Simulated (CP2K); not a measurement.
**Energy of CsPbBr3 along an even scaling of the cell**

System: CsPbBr3 (Pm-3m, 5 atoms in the cell).
Method: Kohn-Sham DFT of a periodic cell, PBEsol, GTH-PBE with UZH-TZVP basis, no spin polarisation (CP2K 2026.2).

The 6 runs differ only in the geometry, by an even scaling of the cell at fixed fractional positions. The structure derives from an entry of the Crystallography Open Database.

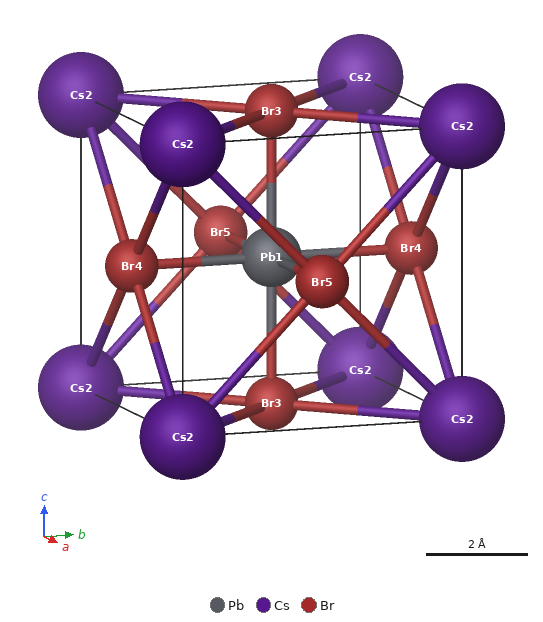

Figure 1. The structure of run 4 (ball-and-stick view of the cell of the calculation, seen slightly off an axis; atoms are numbered from 1 in the order of the input). An atom can appear more than once, as a periodic image.

## Input of run 4
```
&GLOBAL
  PROJECT cspbbr3_eos
  RUN_TYPE ENERGY_FORCE
  PRINT_LEVEL LOW
&END GLOBAL
&FORCE_EVAL
  METHOD QS
  STRESS_TENSOR ANALYTICAL
  &DFT
    BASIS_SET_FILE_NAME BASIS_MOLOPT_UZH
    POTENTIAL_FILE_NAME POTENTIAL_UZH
    WFN_RESTART_FILE_NAME previous-RESTART.kp
    &MGRID
      CUTOFF 450
      REL_CUTOFF 60
      NGRIDS 4
    &END MGRID
    &QS
      METHOD GPW
      EPS_DEFAULT 1.0E-10
    &END QS
    &KPOINTS
      SCHEME MONKHORST-PACK 5 5 5
      GAMMA_CENTERED T
      SYMMETRY T
      SYMMETRY_BACKEND SPGLIB
    &END KPOINTS
    &SCF
      SCF_GUESS RESTART
      EPS_SCF 1.0E-6
      MAX_SCF 100
      ADDED_MOS 16
      CHOLESKY OFF
      EPS_EIGVAL 1.0E-7
      &DIAGONALIZATION ON
        ALGORITHM STANDARD
      &END DIAGONALIZATION
      &MIXING ON
        METHOD BROYDEN_MIXING
        ALPHA 0.4
        BETA 1.5
        NBUFFER 8
      &END MIXING
      &SMEAR ON
        METHOD FERMI_DIRAC
        ELECTRONIC_TEMPERATURE [K] 580.226
      &END SMEAR
    &END SCF
    &XC
      &XC_FUNCTIONAL
        &GGA_X_PBE_SOL
        &END GGA_X_PBE_SOL
        &GGA_C_PBE_SOL
        &END GGA_C_PBE_SOL
      &END XC_FUNCTIONAL
    &END XC
    &PRINT
      &KPOINTS ON
      &END KPOINTS
      &MULLIKEN ON
      &END MULLIKEN
      &MO ON
        ENERGIES T
        OCCUPATION_NUMBERS T
        &EACH
          QS_SCF 0
        &END EACH
        ADD_LAST NUMERIC
      &END MO
    &END PRINT
  &END DFT
  &SUBSYS
    &CELL
      ABC 5.9088753051 5.9088753051 5.9088753051
      ALPHA_BETA_GAMMA 90.0000000000 90.0000000000 90.0000000000
      PERIODIC XYZ
    &END CELL
    &COORD
      SCALED
      Pb  0.5000000000 0.5000000000 0.5000000000
      Cs  0.0000000000 0.0000000000 0.0000000000
      Br  0.5000000000 0.5000000000 0.0000000000
      Br  0.5000000000 0.0000000000 0.5000000000
      Br  0.0000000000 0.5000000000 0.5000000000
    &END COORD
    &KIND Pb
      BASIS_SET TZVP-MOLOPT-PBE-GTH-q4
      POTENTIAL GTH-PBE-q4
    &END KIND
    &KIND Cs
      BASIS_SET TZVP-MOLOPT-PBE-GTH-q9
      POTENTIAL GTH-PBE-q9
    &END KIND
    &KIND Br
      BASIS_SET TZVP-MOLOPT-PBE-GTH-q7
      POTENTIAL GTH-PBE-q7
    &END KIND
    &PRINT
      &ATOMIC_COORDINATES ON
      &END ATOMIC_COORDINATES
      &CELL ON
      &END CELL
    &END PRINT
  &END SUBSYS
  &PRINT
    &FORCES ON
    &END FORCES
    &STRESS_TENSOR ON
    &END STRESS_TENSOR
  &END PRINT
&END FORCE_EVAL
```

Command:
```bash
OMP_NUM_THREADS=1 mpirun -n 4 cp2k.psmp -i cspbbr3_eos.inp -o cspbbr3_eos.out
```

Lattice vectors (Å) and fractional positions of run 4:
```
   5.908875    0.000000    0.000000
   0.000000    5.908875    0.000000
   0.000000    0.000000    5.908875
Pb  0.500000  0.500000  0.500000
Cs  0.000000  0.000000  0.000000
Br  0.500000  0.500000  0.000000
Br  0.500000  0.000000  0.500000
Br  0.000000  0.500000  0.500000
```

Run 2 differs from it as follows:
```diff
-      ABC 5.9088753051 5.9088753051 5.9088753051
+      ABC 5.7906659505 5.7906659505 5.7906659505
```

## Results, with one run withheld

```tsv
run	volume per atom (Å³)	free energy per atom, from the lowest run given (meV)	pressure (GPa)	gap on the mesh (eV)
1	38.025	26.86	2.47	2.38
2	38.834	?	?	?
3	39.643	8.25	1.27	2.45
4	41.261	0.50	0.30	2.52
5	42.070	0.00	−0.10	2.55
6	42.880	1.44	−0.46	2.57
```

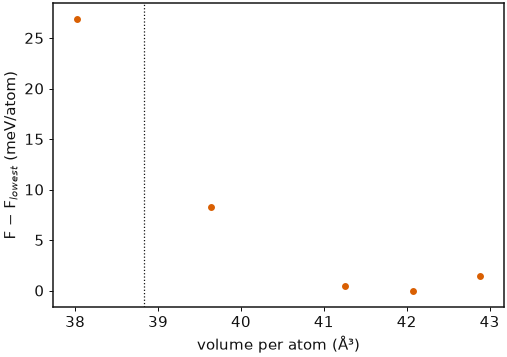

Figure 2. Free energy per atom of the runs given; the dotted line marks run 2.

Fit the runs given and predict run 2.

A cubic polynomial in V^(−2/3) (the Birch–Murnaghan form), fitted to the 5 runs given, misses them by under 0.01 meV per atom. With x = V^(−2/3) − 0.08450 Å⁻², it reads F = 2.0602 + 2741.5 x + 8.9008e+05 x² + 3.8949e+06 x³ (meV per atom). At run 2 it gives 16.04 meV per atom, and the run itself gives 16.04. The slope of the fit gives a pressure −dF/dV of 1.83 GPa there, and the run prints 1.83 GPa. The fit has its minimum at 41.862 Å³ per atom, where V d²F/dV² gives 20.4 GPa: the bulk modulus at this level, since symmetry fixes the shape and the positions. The gap on the mesh goes, without turning, from 2.38 eV in run 1 to 2.57 eV in run 6; run 2 has 2.42 eV. These are gaps of this functional on this mesh, which can miss the band edges; they aren't the measured gap.

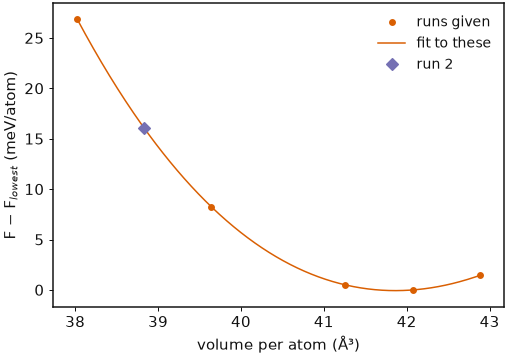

Figure 3. The fit and the withheld run.

## Some lines of the output (run 2)
```
[...]
 CELL| Volume [angstrom^3]:                                           194.171523
 CELL_REF| Volume [angstrom^3]:                                       194.171523
                        Smear method:                                FERMI_DIRAC
  Step     Update method      Time    Convergence         Total energy    Change
  Fermi energy:                                                 0.10886660590618
  Total energy:                                               -63.97019842271468
  Total energy (extrapolated to T->0):                        -63.97019842271441
 MO| E(Fermi):            0.108867 a.u.          2.962411 eV
 MO| Band gap:            0.151345 a.u.          4.118307 eV
 MO| Band gap:            0.161511 a.u.          4.394932 eV
```

Notes: Spin–orbit coupling is left out, which matters for Pb.

Cost: 6 timed runs behind this (PBEsol single point; inputs of 5 atoms) took 7.5 to 14 s of wall time each (median 10 s), on 4 MPI ranks of Arm Neoverse V1. The hosts were shared with other jobs, which can slow a run.
